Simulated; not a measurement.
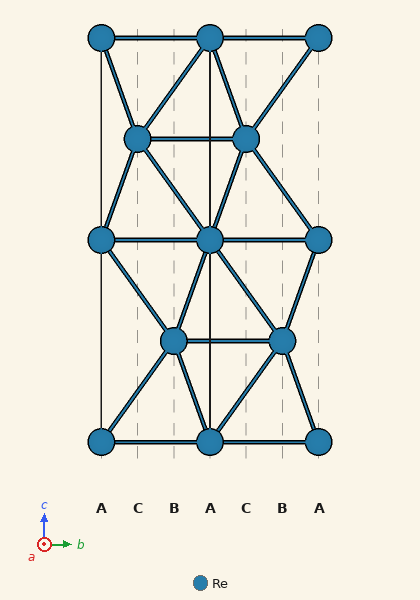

Projection along an edge of the hexagonal mesh, stacking direction c upwards. The dashed lines mark the three columns A (0, 0), B (1/3, 2/3) and C (2/3, 1/3). The sequence starts with the first layer at or above the cell's origin.

System Re; source of the atomic positions: the geometry relaxed with DFT PBEsol, scalar-relativistic, plane waves, PAW.

List the layers of one repeat.

Answer. Re(A) – Re(B) – Re(A) – Re(C) (four layers in 8.87 Å).

Taking all atoms as equal spheres, what packing is it?

Answer. As equal spheres, ABAC: a mixed close packing, (ch) in Jagodzinski's notation.

What short polytype symbol fits?

Answer. Polytype symbol 4H, Ramsdell's symbol (number of layers in the repeat and lattice).

Heights of the layers:

| layer | atoms (column) | height (Å) | to next (Å) |
| --- | --- | --- | --- |
| 1 | Re(A) | 0.00 | 2.22 |
| 2 | Re(B) | 2.22 | 2.22 |
| 3 | Re(A) | 4.43 | 2.22 |
| 4 | Re(C) | 6.65 | 2.22 |

The PBEsol cell relaxation behind this (4 atoms in its input) needed 70 s of wall time on 2 threads (processor not recorded). The program was a development build.
